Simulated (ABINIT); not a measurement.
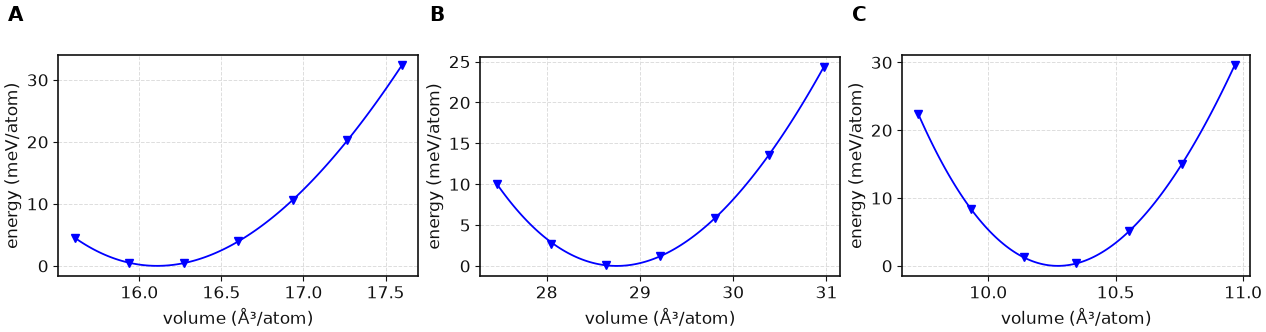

Each panel shows the energy against volume for one of these solids: Al, Fm-3m (No. 225); InTe, Fm-3m (No. 225); SiC, F-43m (No. 216).

Method: plane-wave DFT, no spin polarisation; energies at scaled volumes of the given cell, shape and fractions fixed, counted from the fit's minimum, third-order Birch-Murnaghan fit (ABINIT 10.8.3). Level: SOGGA.

> Which panel belongs to which solid?

A is Al (energy from 0.44 meV/atom to 32.35 meV/atom, V0 16.11 Å³/atom, B0 87.9 GPa); B is InTe (energy from 0.17 meV/atom to 24.39 meV/atom, V0 28.75 Å³/atom, B0 51.7 GPa); C is SiC (energy from 0.36 meV/atom to 29.57 meV/atom, V0 10.27 Å³/atom, B0 225 GPa).

For Al, limits of the calculation: pressures at fixed basis lie under the slope of the energies.

For InTe, limits of the calculation: pressures at fixed basis lie under the slope of the energies; the cutoff is too low for a sound stress, which is left out.

For SiC, limits of the calculation: pressures at fixed basis lie under the slope of the energies.

Run times: 3 timed runs behind this (SOGGA equation of state) needed 31 s to 2.4 min of wall time each, on one thread of Arm Neoverse V1 or Arm Neoverse V2. Launch command: `abinit run.abi > log 2>&1`. The hosts were shared, so the times are rough.
